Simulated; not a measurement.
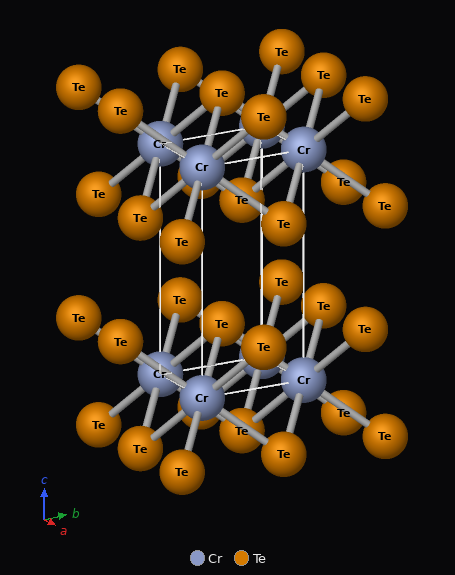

View slightly off an axis, drawn as a ball-and-stick model. One conventional unit cell is framed, with atoms on its boundary repeated. A few atoms beyond the faces are included.

The composition is CrTe2.

What structure family is shown?

Cadmium iodide (CdI₂, 1T) type.

What is the coordination of Cr?

Each Cr has six Te in an octahedral arrangement.

Describe the environment of the Te atoms.

Each Te has three Cr in a trigonal pyramidal arrangement.

What kind of network do the bonds form?

The bonds build CrTe2 layers parallel to (001).

Provenance: a structure listed in the Materials Project. The final geometry of a relaxation with the program, DFT PBE+D3(BJ), scalar-relativistic, plane waves, PAW is shown.

Cost: the PBE+D3(BJ) cell relaxation behind this (3 atoms in its input) took 16 s of wall time on 2 threads of Intel Xeon Platinum 8559C (Emerald Rapids), with a peak memory of 0.72 GiB. The host was shared, and the program was a development build.
